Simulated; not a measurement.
# Geometry relaxation of Ti

The run: geometry relaxation of Ti (1 atom in the cell). Method and program: DFT PBE, scalar-relativistic, plane waves, PAW, no spin polarisation.

The structure derives from an entry of the Crystallography Open Database. It belongs to a series of runs on one base structure; here: the second end member. Figures and captions count atoms from 1; the log counts them from 0 in places.

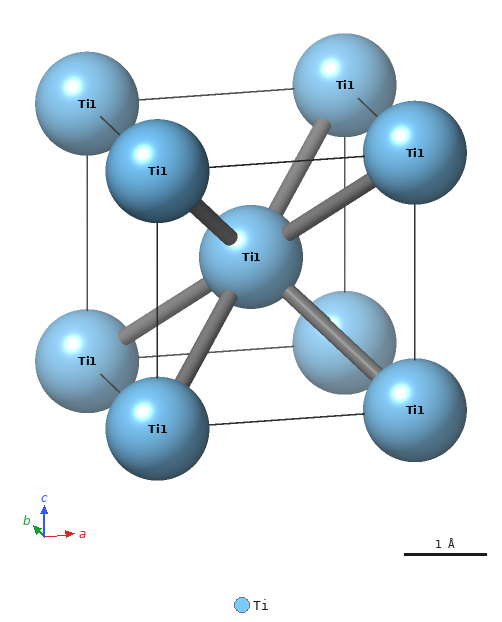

The starting structure (ball-and-stick view of the cell 2 times as large as that of the calculation, set on its symmetry axes, seen slightly off an axis; atoms are numbered from 1 in the order of the input). Near neighbours in the crystal (not all of them lie inside the picture): Ti has 8 Ti at 2.83 Å.

### Key numbers

| quantity | value |
| --- | --- |
| outcome | converged |
| space group (tolerance 0.01 Å) | Im-3m (229) |
| electrons treated | 12 |
| free energy | −2499.5616 eV |
| Fermi energy | 13.230 eV |
| gap on the k-point mesh | none (metallic) |
| pressure | −0.01 GPa |
| final volume | 17.25 Å³ |
| largest force (length of the vector) at the end | under 0.001 eV/Å |
| final cell | a = 2.819 Å, b = 2.819 Å, c = 2.819 Å, α = 109.47°, β = 109.47°, γ = 109.47° |
| hardware | 2 threads of Intel Xeon (Granite Rapids), 64 GiB of memory available, shared host |
| wall time | 2.9 s (CPU time 5.2 s) |
| peak memory | 0.47 GiB |

### Input file
```yaml
crystal:
  lattice:
    - [-1.6327237473, 1.6327237473, 1.6327237473]
    - [1.6327237473, -1.6327237473, 1.6327237473]
    - [1.6327237473, 1.6327237473, -1.6327237473]
  atoms:
    - { symbol: Ti, position: [0.0, 0.0, 0.0] }
basis:
  ecutwfc: 420
kpoints:
  mp_grid: { grid: [18, 18, 18] }
hamiltonian:
  xc: pbe
scf:
  occupations: { method: gaussian, width: 0.1 }
output:
  forces: true
  stress: true
  eigenvalues: true
  write_density: true
  write_potential: true
  elf: true
  volumetric_format: npy
relax:
  adjacent_minimum: "off"
  f_tol: 0.005
  max_steps: 80
  cell: { stress_tol: 0.05 }
```

Run as:
```bash
dft run input.yaml --threads 2 --pin off --max-ram 5120MiB --backend cpu --events-out ev --progress --plain --runs-dir out
```

### Log
```
Engine: dft, x86_64-unknown-linux-gnu
Pseudopotentials: kind: paw
Pseudopotential: Ti, paw, valence charge 12, recommended cutoff 420 eV (normal), Ti.paw
Functional definition: PBE
  parameter kappa = 0.804
  parameter beta = 0.06672455060314922
  exchange = pbe_x(kappa = kappa, mu = beta*pi^2/3)
  correlation = pbe_c(beta = beta)
Crystal: 1 atoms, lattice volume = 17.410 Å³
Basis set: ecut = 420 eV, 321 PW (Γ), exchange–correlation on 40×40×40 points (8 copies of the dense FFT grid, shifted against one another)
Bands: 10, of which v1, the nominal top of the filled ones, is band 6 counted from 1 (5 counted from 0)
Symmetry: 48 space group operations
Space group: Im-3m (ITA 229), of the structure as read, at distance tolerance 2.6e-5 Å
k-points: 195 of 5832
Non-local potential: Ti, projectors of the file, l = 0: 3, l = 1: 2, l = 2: 3, l = 3: 1
PAW form: soft (Blöchl's): semilocal exchange-correlation on the pseudo side does not see the compensation charge
PAW one-centre angular grid: Ti, 590 points (default); XC on 64 Gauss nodes
Initial density: superposition of atomic densities (neutral atoms: chi_scale 0, normalization atom), corrected by the library's trained network
Initial wavefunctions: pseudopotential atomic-orbital guess
Functional: x = pbe(κ = 0.804, μ = 0.2195149727645171), c = pbe(β = 0.06672455060314922)
SCF iter   1: F=—  HF=-2499.561294 eV  |F-HF|=—  |Δ(HF+E_count)|=         —  Δρ=2.11e-3  dr2=6.54e-4  ethr=1.77e-3  ⟨swp⟩=4.4  Hψ=10328  notcnv=0
preconditioner: auto → none  [metal: Δε(μ)=0.012 eV  Ē_g=4.107 eV  σ=0.100 eV  W_gap=0.07  n_scr=0 (ndim 8)  ℏωp=17.8 eV  f_vac=0.000  D(μ)=2.25/eV (n_scr^D=42)]
SCF iter   2: F=—  HF=-2499.561085 eV  |F-HF|=—  |Δ(HF+E_count)|=   2.09e-4  Δρ=1.12e-3  dr2=9.73e-5  ethr=5.45e-6  ⟨swp⟩=2.0  Hψ=4464  notcnv=0
SCF iter   3: F=—  HF=-2499.561078 eV  |F-HF|=—  |Δ(HF+E_count)|=   6.25e-6  Δρ=4.85e-4  dr2=1.08e-5  ethr=8.11e-7  ⟨swp⟩=2.3  Hψ=2933  notcnv=0
SCF iter   4: F=—  HF=-2499.561095 eV  |F-HF|=—  |Δ(HF+E_count)|=   1.68e-5  Δρ=9.09e-5  dr2=5.15e-7  ethr=9.04e-8  ⟨swp⟩=2.4  Hψ=2633  notcnv=0
iter 5 did not close the SCF: its close was put off for the readings that it lacked (scf_convergence_deferred on its scf_iter line)
SCF iter   5: F=-2499.561096 eV  HF=-2499.561096 eV  |F-HF|=1.48e-9  |Δ(HF+E_count)|=   6.34e-7  Δρ=6.44e-6  dr2=3.26e-9  ethr=4.29e-9  ⟨swp⟩=2.0  Hψ=2326  notcnv=0
SCF iter   6: F=-2499.561096 eV  HF=-2499.561096 eV  |F-HF|=1.11e-10  |Δ(HF+E_count)|=   2.69e-9  Δρ=1.06e-6  dr2=2.03e-10  ethr=2.72e-11  ⟨swp⟩=3.8  Hψ=8695  notcnv=0
SCF 1 converged in 6 iterations: F = -2499.561096 eV  dr2 = 2.03e-10
  greatest PAW one-centre occupation: 0.999 electrons in one spin orbital (limit 2), on the Ti atom at site 0 (counted from 0), in its partial waves of l = 0
relax step   1: F+E_penalty+E_count = -2499.56109568 eV  Δ(F+E_penalty+E_count) = +0.000e0 eV  max|allowed force component| = 0.000e0 eV/Å  Δτ_max = 0.0000 Å  P = -0.957 GPa  Ω = 17.410 Å³  (6 SCF iters, dr2 threshold 1.00e-7 eV, accepted)
Crystal: 1 atoms, lattice volume = 17.123 Å³
Initial density: handed on by an earlier stage of this run
Initial wavefunctions: those handed on with the density
iter 1 solved again at ethr=1.96e-7 eV; its pass at ethr=3.10e-3 eV (dr2=2.35e-5 eV) is discarded
SCF iter   1: F=—  HF=-2499.561269 eV  |F-HF|=—  |Δ(HF+E_count)|=         —  Δρ=3.97e-4  dr2=3.11e-5  ethr=1.96e-7  ⟨swp⟩=2.0  Hψ=13181  notcnv=0
preconditioner: auto → none  [metal: Δε(μ)=0.011 eV  Ē_g=4.190 eV  σ=0.100 eV  W_gap=0.06  n_scr=0 (ndim 8)  ℏωp=17.9 eV  f_vac=0.000  D(μ)=2.21/eV (n_scr^D=42)]
SCF iter   2: F=—  HF=-2499.561268 eV  |F-HF|=—  |Δ(HF+E_count)|=   1.33e-7  Δρ=2.42e-4  dr2=5.86e-6  ethr=1.96e-7  ⟨swp⟩=2.3  Hψ=3066  notcnv=0
SCF iter   3: F=—  HF=-2499.561269 eV  |F-HF|=—  |Δ(HF+E_count)|=   9.34e-7  Δρ=7.02e-5  dr2=3.12e-7  ethr=4.88e-8  ⟨swp⟩=2.8  Hψ=3188  notcnv=0
SCF iter   4: F=-2499.561271 eV  HF=-2499.561271 eV  |F-HF|=2.65e-9  |Δ(HF+E_count)|=   1.55e-6  Δρ=7.50e-6  dr2=9.54e-9  ethr=8.33e-10  ⟨swp⟩=7.7  Hψ=11305  notcnv=0
SCF 2 converged in 4 iterations: F = -2499.561271 eV  dr2 = 9.54e-9
relax step   2: F+E_penalty+E_count = -2499.56127092 eV  Δ(F+E_penalty+E_count) = -1.752e-4 eV  max|allowed force component| = 0.000e0 eV/Å  Δτ_max = 0.0000 Å  P = +0.812 GPa  Ω = 17.123 Å³  energy of the carried Pulay correction = +2.646e-5 eV  (4 SCF iters, dr2 threshold 1.00e-7 eV, accepted)
Crystal: 1 atoms, lattice volume = 17.254 Å³
iter 1 solved again at ethr=3.76e-8 eV; its pass at ethr=3.10e-3 eV (dr2=4.52e-6 eV) is discarded
SCF iter   1: F=—  HF=-2499.561583 eV  |F-HF|=—  |Δ(HF+E_count)|=         —  Δρ=1.84e-4  dr2=6.74e-6  ethr=3.76e-8  ⟨swp⟩=2.0  Hψ=13204  notcnv=0
preconditioner: auto → none  [metal: Δε(μ)=0.013 eV  Ē_g=4.153 eV  σ=0.100 eV  W_gap=0.08  n_scr=0 (ndim 8)  ℏωp=17.9 eV  f_vac=0.000  D(μ)=2.23/eV (n_scr^D=42)]
SCF iter   2: F=—  HF=-2499.561584 eV  |F-HF|=—  |Δ(HF+E_count)|=   9.78e-7  Δρ=1.11e-4  dr2=1.26e-6  ethr=3.76e-8  ⟨swp⟩=2.2  Hψ=3097  notcnv=0
SCF iter   3: F=—  HF=-2499.561584 eV  |F-HF|=—  |Δ(HF+E_count)|=   1.54e-7  Δρ=3.25e-5  dr2=6.75e-8  ethr=8.33e-10  ⟨swp⟩=4.7  Hψ=9830  notcnv=0
SCF iter   4: F=-2499.561585 eV  HF=-2499.561585 eV  |F-HF|=7.24e-10  |Δ(HF+E_count)|=   3.15e-7  Δρ=3.56e-6  dr2=2.21e-9  ethr=5.63e-10  ⟨swp⟩=7.8  Hψ=11314  notcnv=0
SCF 3 converged in 4 iterations: F = -2499.561585 eV  dr2 = 2.21e-9
relax step   3: F+E_penalty+E_count = -2499.56158457 eV  Δ(F+E_penalty+E_count) = -3.137e-4 eV  max|allowed force component| = 0.000e0 eV/Å  Δτ_max = 0.0000 Å  P = -0.009 GPa  Ω = 17.254 Å³  energy of the carried Pulay correction = +1.437e-5 eV  (4 SCF iters, dr2 threshold 1.00e-7 eV, accepted)
Initial wavefunctions: pseudopotential atomic-orbital guess (no wavefunctions were taken with the density)
iter 1 solved again at ethr=5.22e-8 eV; its pass at ethr=3.10e-3 eV (dr2=6.27e-6 eV) is discarded
SCF iter   1: F=—  HF=-2499.561568 eV  |F-HF|=—  |Δ(HF+E_count)|=         —  Δρ=9.27e-6  dr2=3.21e-9  ethr=5.22e-8  ⟨swp⟩=2.0  Hψ=14605  notcnv=0
preconditioner: auto → none  [metal: Δε(μ)=0.014 eV  Ē_g=4.155 eV  σ=0.100 eV  W_gap=0.08  n_scr=0 (ndim 8)  ℏωp=17.9 eV  f_vac=0.000  D(μ)=2.22/eV (n_scr^D=42)]
SCF iter   2: F=—  HF=-2499.561569 eV  |F-HF|=—  |Δ(HF+E_count)|=   1.49e-6  Δρ=4.46e-6  dr2=7.28e-10  ethr=2.67e-11  ⟨swp⟩=2.1  Hψ=3105  notcnv=0
SCF iter   3: F=—  HF=-2499.561569 eV  |F-HF|=—  |Δ(HF+E_count)|=  1.94e-10  Δρ=7.45e-7  dr2=1.03e-10  ethr=6.07e-12  ⟨swp⟩=2.2  Hψ=2713  notcnv=0
SCF iter   4: F=—  HF=-2499.561569 eV  |F-HF|=—  |Δ(HF+E_count)|=  2.68e-11  Δρ=3.25e-7  dr2=1.13e-11  ethr=1.00e-12  ⟨swp⟩=2.0  Hψ=2328  notcnv=0
SCF iter   5: F=-2499.561569 eV  HF=-2499.561569 eV  |F-HF|=6.37e-12  |Δ(HF+E_count)|=  5.00e-12  Δρ=2.00e-7  dr2=7.57e-12  ethr=1.00e-12  ⟨swp⟩=4.7  Hψ=6573  notcnv=0
SCF 4 converged in 5 iterations: F = -2499.561569 eV  dr2 = 7.57e-12
relax step   4: F+E_penalty+E_count = -2499.56156945 eV  Δ(F+E_penalty+E_count) = +1.512e-5 eV  max|allowed force component| = 0.000e0 eV/Å  Δτ_max = 0.0000 Å  P = -0.007 GPa  Ω = 17.254 Å³  stress off target by 6.58e-3 GPa  SCF on the basis re-selected at this cell (its energy is not comparable with the rows above)  (5 SCF iters)
```

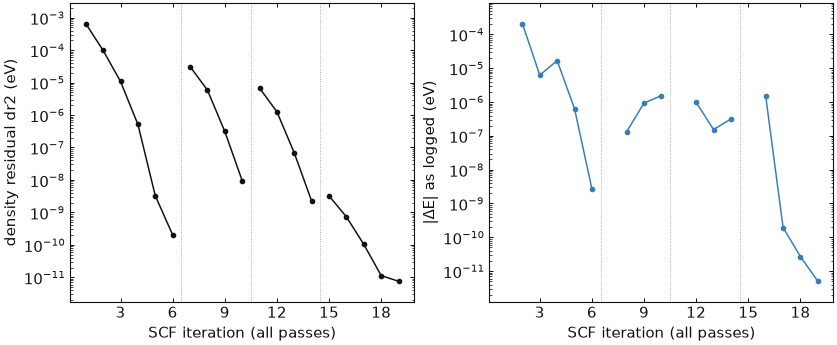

Convergence of the self-consistent field: density residual dr2 and size of the energy change against the SCF iteration. The dotted lines part the SCF passes of the relaxation: geometry steps, rejected trials and re-solves on a re-selected basis. The passes take 6, 4, 4 and 5 iterations.

```
basis re-selected at this cell: Δ(F+E_penalty+E_count) = +1.512e-5 eV, ΔP = +0.002 GPa vs the last step (what re-selecting the basis moved, of the pressure what is left beyond the Pulay correction that the steps carried, after the strain that the cell walked since its last selection, with what the two solves' SCF thresholds leave and, on support functions, any second-order correction that the steps lacked; it is no measure of the basis error at this ecutwfc). This SCF's stress stands 6.58e-3 GPa from its target on what of the cell is left free (relax.cell.stress_tol is 5.00e-2 GPa) and its largest allowed force component is 0.00e0 eV/Å (relax.f_tol is 5.00e-3 eV/Å): within both
SCF converged after 5 iterations
Free energy (F): -2499.561569 eV
Harris-Foulkes:  -2499.561569 eV  (|F-HF|=6.37e-12)
Internal energy: -2499.550451 eV  (E = F + TS)
E sigma→0 (E₀):  -2499.556010 eV
Entropy (-TS):   -0.011118 eV (-11.118 meV/atom)
Fermi energy:    13.230110 eV
--- Per-component energies (eV) ---
  E_band       = -155.376902
  E_kinetic    = 272.810789
  E_local      = -809.723170  (includes V_loc(G=0)·N_el)
  E_nonlocal   = 8.410914
  E_hartree    = 333.149560
  E_xc         = -97.469581
  E_vxc        = -121.945006  (∫ρ·V_xc dr)
  E_paw        = -1047.795724  (= ΣΔE_a)
  E_vpaw       = -171.229769  (= ΣTr[D̂ρ^β])
  E_aug_tail   = 0.000120  (compensation charges beyond the density's cutoff)
  E_ewald      = -1158.933359
  E_smearing   = -0.011118  (= −TS)
  E_closure    = 0.000000  (closes the sum)
  Σ components = -2499.561569   (vs F -2499.561569, Δ=0.00e0)
--- Forces (eV/Å), atoms counted from 1 ---
  atom   1  Ti    -0.00000000    -0.00000000     0.00000000
  max |Σ_I F_I| component: 3.31e-32 eV/Å
--- Stress (GPa, compression-positive) ---
       -0.006576       0.000000       0.000000
        0.000000      -0.006576      -0.000000
       -0.000000      -0.000000      -0.006576
  P = ⅓ Tr σ = -0.0066 GPa (-0.066 kbar)
--- Band table (eV; the first three rows and the last of 195) ---
  k-point 0: bands = ["-43.2462", "-19.1097", "-19.1097", "-19.1097", "7.2878", "14.2269", "14.2269", "14.2269", "16.0031", "16.0031"]
  k-point 1: bands = ["-43.2421", "-19.1315", "-19.1164", "-19.1099", "7.3942", "14.1778", "14.2139", "14.3047", "15.9447", "16.0060"]
  k-point 2: bands = ["-43.2304", "-19.1937", "-19.1356", "-19.1103", "7.7059", "14.0393", "14.1565", "14.5334", "15.8109", "16.0166"]
  k-point 194: bands = ["-43.0149", "-19.5832", "-19.5832", "-19.5832", "11.0999", "11.0999", "17.1901", "17.1901", "17.1901", "21.6504"]
--- Relaxed structure (3 steps of the walk, 3 accepted, 1 SCFs on fresh bases) ---
  F+E_penalty+E_count = -2499.56156945 eV   max|allowed force component| = 0.000e0 eV/Å   (the final SCF, on the basis selected at the relaxed cell)
  cell:  # Å, volume = 17.2535 Å³
    - [-1.6278176473899846, 1.6278176473899846, 1.6278176473899846]
    - [1.6278176473899846, -1.6278176473899846, 1.6278176473899846]
    - [1.6278176473899846, 1.6278176473899846, -1.6278176473899846]
  atoms:
    - { symbol: Ti, position: [0.0, 0.0, 0.0] }
```

### Trajectory as extended XYZ (Å, eV, eV/Å), 4 frames, from step=1 to step=4
```
1
Lattice="-1.6327 1.6327 1.6327 1.6327 -1.6327 1.6327 1.6327 1.6327 -1.6327" Properties=species:S:1:pos:R:3:forces:R:3 step=1 energy=-2499.56110 pressure_GPa=-0.96
Ti    0.0000    0.0000    0.0000    0.0000   0.0000   0.0000
1
Lattice="-1.6237 1.6237 1.6237 1.6237 -1.6237 1.6237 1.6237 1.6237 -1.6237" Properties=species:S:1:pos:R:3:forces:R:3 step=2 energy=-2499.56127 pressure_GPa=0.81
Ti    0.0000    0.0000    0.0000    0.0000   0.0000   0.0000
1
Lattice="-1.6278 1.6278 1.6278 1.6278 -1.6278 1.6278 1.6278 1.6278 -1.6278" Properties=species:S:1:pos:R:3:forces:R:3 step=3 energy=-2499.56158 pressure_GPa=-0.01
Ti    0.0000    0.0000    0.0000    0.0000   0.0000   0.0000
1
Lattice="-1.6278 1.6278 1.6278 1.6278 -1.6278 1.6278 1.6278 1.6278 -1.6278" Properties=species:S:1:pos:R:3:forces:R:3 step=4 energy=-2499.56157 pressure_GPa=-0.01
Ti    0.0000    0.0000    0.0000    0.0000   0.0000   0.0000
```

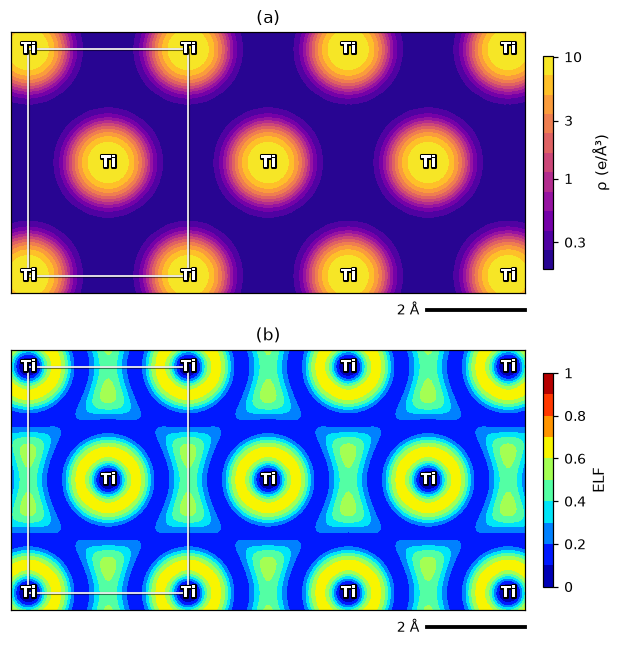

(a) valence charge density (pseudo); (b) ELF on the (110) plane of the conventional cell. The plane passes through Ti nuclei. Ti–Ti (2.82 Å): ρ is about 0.19 e/Å³ halfway; the ELF is about 0.15 at the midpoint; no shared electron pair. Away from the nuclei the density in this plane falls to 0.18 e/Å³ at its lowest. The ELF has a maximum of about 0.55 in the space between the atoms. The strong features right at Ti lie inside the PAW spheres (semicore, d or f shells) and say nothing about bonding. In a PAW calculation such maps are meaningful between the atoms, not at the nuclei.

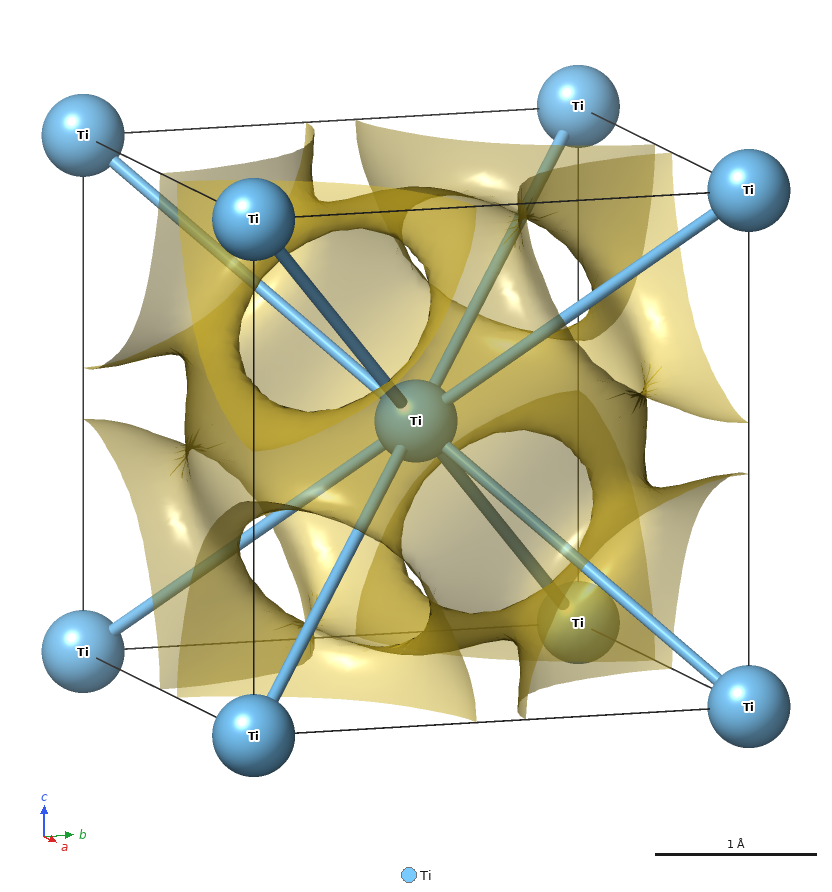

Isosurface of the electron localisation function at 0.4 (yellow), seen slightly off an axis. Core shells and regions of very low density are left out. Sticks mark near contacts. The outline is the cell set on symmetry axes. Values along some short contacts: Ti–Ti (2.82 Å): the ELF is about 0.20 at the midpoint; no shared electron pair.

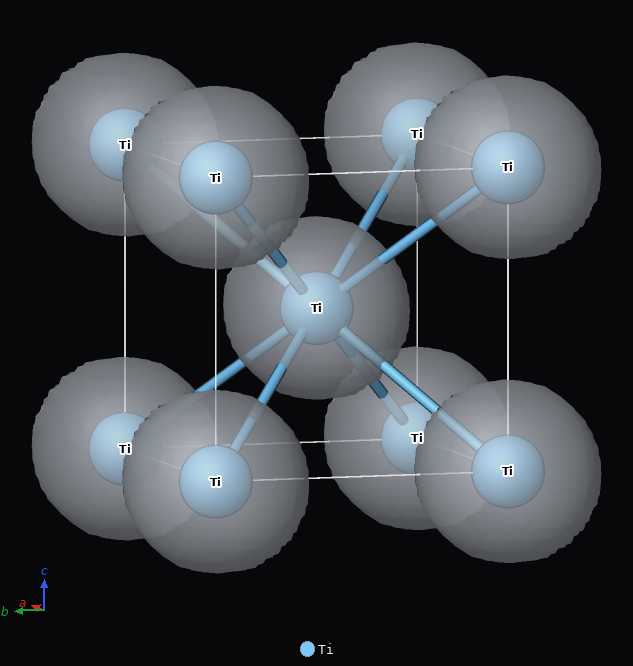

Isosurface of the valence pseudo-density at 0.4 e/Å³ (grey), seen at an oblique angle. Sticks mark near contacts. The outline is the cell set on symmetry axes. At this value the density breaks into separate islands; it holds about 75 % of the electrons treated as valence (semicore included). It is pinched off along the Ti–Ti (2.82 Å) contacts. On the grid the lowest density along these lines, outside the cores, is 0.19 e/Å³ (Ti–Ti, 2.82 Å).
